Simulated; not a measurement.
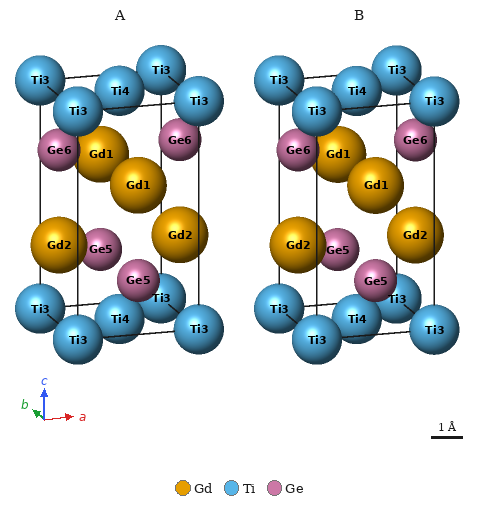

Two geometries of crystalline GdTiGe (built on the GdTiGe-type type): one is the relaxed structure, the other was perturbed away from it. The picture is a spheres-only view of the cell of the calculation, seen slightly off an axis.

These are results of DFT PBE, scalar-relativistic, plane waves, PAW, not measurements. Settings: plane-wave cutoff 420 eV; k-point mesh 8 × 8 × 4; occupations gaussian; smearing width 0.05 eV; collinear spin.

Which one is perturbed?

Answer. Structure A is the perturbed one. The cell is strained by +3.0 % along a and none across it (volume +3.0 %), the atoms keeping their fractional coordinates. No relaxation follows. Energy change: +8.5 meV per atom. The pressure goes from 0.0 to −2.5 GPa. The principal stresses (compression positive) are −1.5 GPa along c, −2.0 GPa along b, −4.0 GPa along a. The largest forces, 0.085 eV/Å, act on Ti3 and Ti4; on Ti3 it points along +c. The absolute magnetisation per cell goes from 16.36 to 16.34 μB (net moment 13.78 and 13.81 μB). Near-neighbour distances before and after: Ge–Ti 2.749 → 2.749 to 2.794 Å, Ti–Ti 2.878 → 2.921 Å, Gd–Ge 3.002 → 3.044 Å. The space group (tolerance 0.01 Å) goes from P4/nmm (No. 129) to Pmmn (No. 59).

Wall times with 6 atoms in the input: PBE single point, 65 s; PBE cell relaxation, 2.6 min. They ran on 4 threads of Intel Xeon Platinum 8259CL (Skylake/Cascade Lake). Launch command: `dft run input.yaml --threads 4 --pin off --max-ram 8192MiB --backend cpu --events-out ev --progress --plain --runs-dir out`. This isn't a like-for-like benchmark. The hosts were shared, and the program was a development build.
